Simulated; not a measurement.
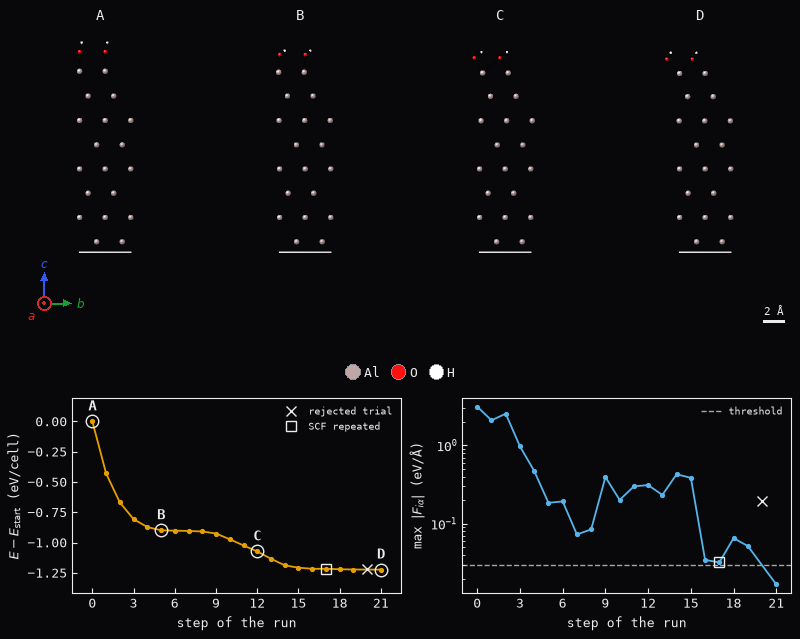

Frames of a constrained relaxation of a slab of composition Al8HO (cut from the P6_3/mmc phase), marked on the history of the run. Style: ball-and-stick. Shown: the 2 × 2 repeat of the cell, outlined in the plane, without the vacuum, along the a axis.

Case: OH put at a top Al site. The slab is the (0 0 1) face of Al with OH on it. 4 atoms are held fixed.

All numbers below come from DFT PBEsol, scalar-relativistic, plane waves, PAW. (plane-wave cutoff 420 eV; k-point mesh 12 × 12 × 1; occupations gaussian; smearing width 0.1 eV; no spin polarisation; dipole correction; atoms relaxed in a fixed cell; force threshold 0.03 eV/Å; at most 70 steps)

### What happens along the run?

The energy falls by 1.223 eV per cell of the calculation in 19 accepted moves (21 points after the start). Largest force component left free by the constraints: 3.1 eV/Å at the start, 0.017 eV/Å at the end. The line search rejected the trial step at point 20 of the run, counted from 0. 1 step only repeated the SCF at the same geometry. The H atom moves most: 1.77 Å at 56° to the normal (−c side). By element the largest moves are H 1.77 Å, O 1.58 Å, Al 0.21 Å. The cell stays as it was. Among the contacts that change: Al–O 3.403 → 1.978 Å, Al–O 1.880 → 1.974 Å, H–O 0.967 → 0.983 Å. New near contacts form, among them: Al–O (3.40 → 1.98 Å). Bond angles that change, for instance: Al–O–H 155.6° → 115.6°. The run took 12 min on 2 threads of Intel(R) Xeon(R) Processor @ 2.70GHz (shared host), peak memory 0.78 GiB. From step 0 to 5: the H atom moves most (0.96 Å), energy −0.899 eV per cell of the calculation. From step 5 to 12: the O atom moves most (0.91 Å), energy −0.175 eV per cell of the calculation. From step 12 to 21: the H atom moves most (1.05 Å), energy −0.150 eV per cell of the calculation.

```
step  E − E(0), meV/atom  largest force component, eV/Å                         note
   0                0.00                         3.1229                             
   1              -42.92                         2.0881                             
   2              -66.86                         2.5401                             
   3              -80.65                         0.9709                             
   4              -87.17                         0.4723                             
   5              -89.86                         0.1854                             
   6              -90.16                         0.1931                             
   7              -90.42                         0.0732                             
   8              -90.83                         0.0850                             
   9              -92.53                         0.3947                             
  10              -97.27                         0.2018                             
  11             -102.37                         0.3007                             
  12             -107.34                         0.3118                             
  13             -113.37                         0.2337                             
  14             -118.79                         0.4290                             
  15             -120.72                         0.3858                             
  16             -121.64                         0.0347                             
  17             -121.64                         0.0322  same geometry, SCF repeated
  18             -122.00                         0.0657                             
  19             -122.22                         0.0521                             
  20             -121.87                         0.1956                     rejected
  21             -122.32                         0.0169
```

Limits of the set-up: the cell has an odd number of electrons but was run without spin polarisation; the periodic images lie only 2.8 Å apart, so the values are limited by the cell's size.
